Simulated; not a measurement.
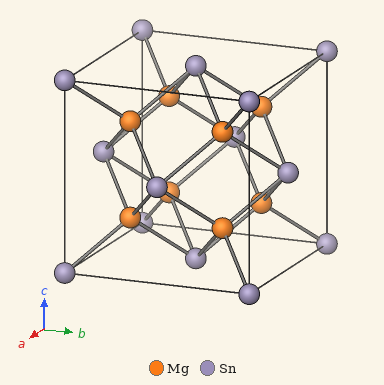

Drawn in the ball-and-stick manner and seen slightly off an axis. Lines trace the edges of the conventional unit cell.

The cell is given by a = 7.078 Å, b = 7.078 Å, c = 7.078 Å, α = 90.00°, β = 90.00°, γ = 90.00°.

Treated as bonds: Mg–Sn up to 3.42 Å (cut-off distances).

> Determine the stoichiometry.

Mg₂Sn. The cell holds 8 Mg, 4 Sn, counting shared atoms by their share.

> Give the crystal system and centring.

Face-centred cubic.

> Is the bonded network molecular, chain-like, layered or three-dimensional?

The bonds build a three-dimensional framework.

Provenance: a structure as deposited in the Crystallography Open Database. The cell was then strained or its atoms displaced on purpose. An electronic-structure calculation with the program was run on it.

Time and hardware: the PBE single point behind this (3 atoms in its input) needed 11 s on one thread (processor not recorded). The program was a development build.
